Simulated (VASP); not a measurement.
System: BaC₂, space group I4/mmm, 3 atoms in the primitive cell.

```xyz
3
Lattice="-2.2035 2.2035 3.6345 2.2035 -2.2035 3.6345 2.2035 2.2035 -3.6345" Properties=species:S:1:pos:R:3 pbc="T T T"
Ba    0.0000    0.0000    0.0000
C     0.0000    0.0000    3.0020
C     0.0000    0.0000    4.2670
```

VASP; LDA, VASP PAW LDA potentials, release 64 (Ba_sv, C), no spin polarisation, no spin-orbit coupling, 9×9×9 k mesh, 520 eV cutoff, Fermi-Dirac smearing of 0.05 eV.

What does the calculation give for the electronic structure? The path is Γ–X–Y–Σ–Γ–Z–Σ1–N–P–Y1–Z|X–P.

A semiconductor. The gap along this path is 1.45 eV and indirect, from the valence-band top at N to the conduction-band bottom at X; the smallest direct gap is 2.16 eV, between X and P. At P the top valence band lies only 0.02 eV lower. The top valence level at N is a single band, not degenerate (spin aside). The top valence band spans 1.0 eV and the lowest conduction band 3.2 eV. The direct gaps are 4.67 eV at N, 4.00 eV at Γ and 3.18 eV at Y.

Spin-orbit coupling is left out, which matters for Ba. LDA, GGA and most meta-GGA functionals understate gaps. The cell comes from a database of computed structures, and whether it is the stable form of this composition wasn't checked. In reduced coordinates of the cell that was run, X is (0, 0, 0.5), Y is (−0.184, 0.184, 0.5), Σ is (−0.342, 0.342, 0.342), Z is (0.5, 0.5, −0.5), Σ1 is (0.342, 0.658, −0.342), N is (0, 0.5, 0), P is (0.25, 0.25, 0.25) and Y1 is (0.5, 0.5, −0.184).

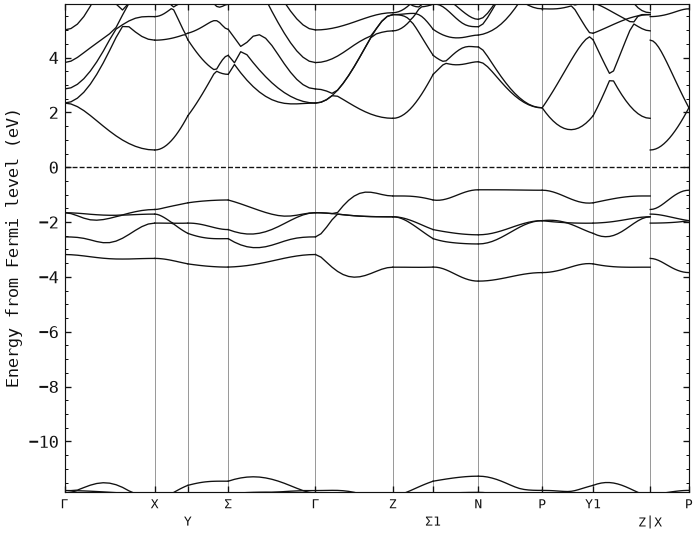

Band structure. Energies are counted from the Fermi level.

Time and hardware: the LDA band structure behind this (3 atoms in its input) needed 83 s of wall time on one MPI rank of Intel Xeon 6975P-C (Granite Rapids). The command was `mpirun -np 1 vasp_std > vasp.out`. The host was shared, so the time is rough.
